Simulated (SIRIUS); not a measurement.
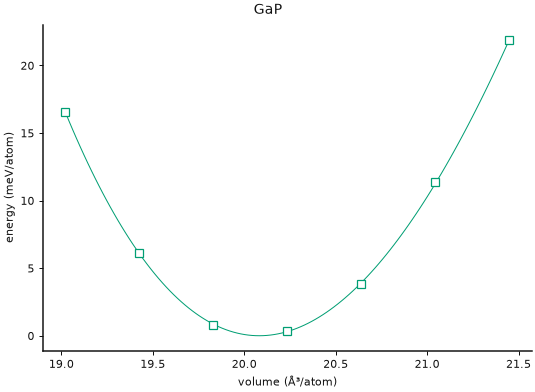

The figure shows the energy against volume for GaP, space group P6_3mc (No. 186).

Starting cell:
```
Ga P
1.0
     3.84172    0.00000    0.00000
    -1.92086    3.32703    0.00000
     0.00000    0.00000    6.33293
Ga P
2 2
Cartesian
  0.0000 2.2180 0.0003
  1.9209 1.1090 3.1668
  0.0000 2.2180 2.3682
  1.9209 1.1090 5.5346
```

Computed with SIRIUS 7.12.0: all-electron LAPW DFT, no spin polarisation; energies at scaled volumes of the given cell, shape and fractions fixed, counted from the fit's minimum, third-order Birch-Murnaghan fit. Level: PBEsol.

k mesh 8×8×4; occupations Fermi–Dirac; smearing width 0.05 eV; potentials all electron FP LAPW; program settings basis apw+lo standard, gk cutoff 3.84 1/bohr, pw cutoff 20 1/bohr.

This calculation gives: equilibrium volume 20.08 Å³/atom and bulk modulus 85.4 GPa.

Now Ga is replaced by In on all its sites, which gives InP in the same structure. The second calculation uses k mesh 7×7×4. Predict the effect.

The equilibrium volume rises from 20.08 to 25.36 Å³/atom (+26 %) and the bulk modulus falls from 85.4 to 66.9 GPa (−22 %).

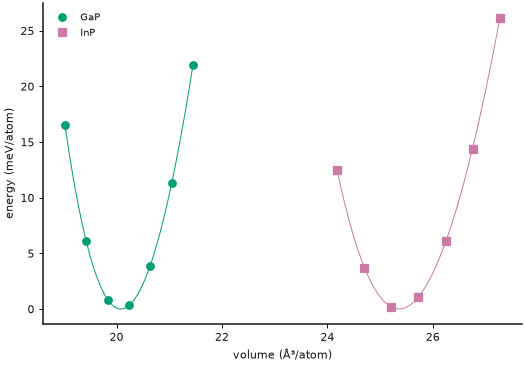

The two results together.

For both, limits of the calculation: the atomic fractions, and in a volume scan the shape, are frozen while scaling, which makes layered, chain and framework solids too stiff.

V0 and the bulk modulus come from third-order Birch–Murnaghan fits.

Timing: of two timed runs behind this (PBEsol equation of state; inputs of 4 atoms), the shorter took 9.9 min of wall time and the longer 19 min, on one thread of AMD EPYC 9R45 (Zen 5) or Arm Neoverse V1. The hosts were shared, so the times are rough.
